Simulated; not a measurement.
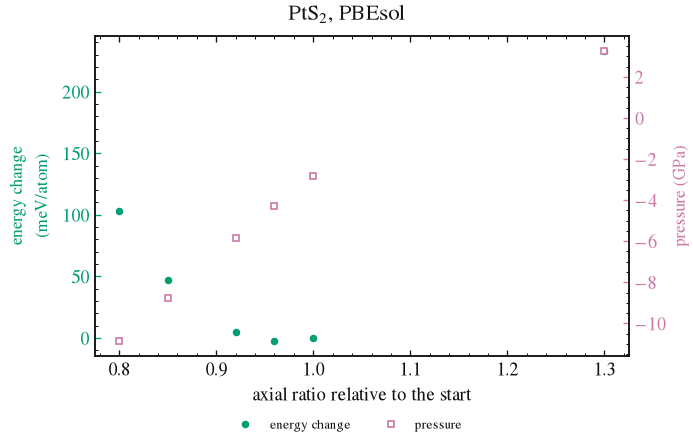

Plotted: energy change and pressure against relative axial ratio for PtS₂, space group P-3m1 (No. 164).

Structure:
```
CELL_PARAMETERS angstrom
3.54320 0.00000 0.00000
-1.77160 3.06850 0.00000
0.00000 0.00000 5.03880
ATOMIC_POSITIONS crystal
Pt 0.00000 0.00000 0.00000
S 0.33333 0.66667 0.25000
S 0.66667 0.33333 0.75000
```

Method: deformation of a crystal at fixed volume, lengths along the axis scaled against those across it, fractional coordinates fixed, by plane-wave density functional theory with PAW datasets, free energies less that of the undisturbed cell, pressure positive in compression; scalar-relativistic. Level: PBEsol, no spin polarisation.

wave cutoff 420 eV; k mesh 12×12×8; occupations Gaussian; smearing width 0.05 eV; k shift (0, 0, 0) (mesh steps); start as given; path axial; axis direction (0, 0, 1) (Cartesian unit vector).

The points at relative axial ratio 1.05, 1.10 and 1.20 are left out of the plot. What values does the calculation give there?

```json
{"axial ratio relative to the start": "1.05", "energy change (meV/atom)": "16", "pressure (GPa)": "-1.2"}
{"axial ratio relative to the start": "1.10", "energy change (meV/atom)": "43", "pressure (GPa)": "0.2"}
{"axial ratio relative to the start": "1.20", "energy change (meV/atom)": "125", "pressure (GPa)": "2.1"}
```

Limits of the calculation: gap closes along the scan on a mesh chosen for the insulator; reference crystal is not relaxed; the atomic fractions, and in a volume scan the shape, are frozen while scaling, which makes layered, chain and framework solids too stiff.

Timing: 9 of the runs behind this (PBEsol single point; inputs of 3 atoms) took 6.7 to 10 s of wall time each (median 7.4 s), on one thread of Arm Neoverse V1. Launch command: `dft run input.yaml --threads 1 --pin off --max-ram 2560MiB --backend cpu --events-out ev --progress --plain --runs-dir out`. The hosts were shared, and the program was a development build.
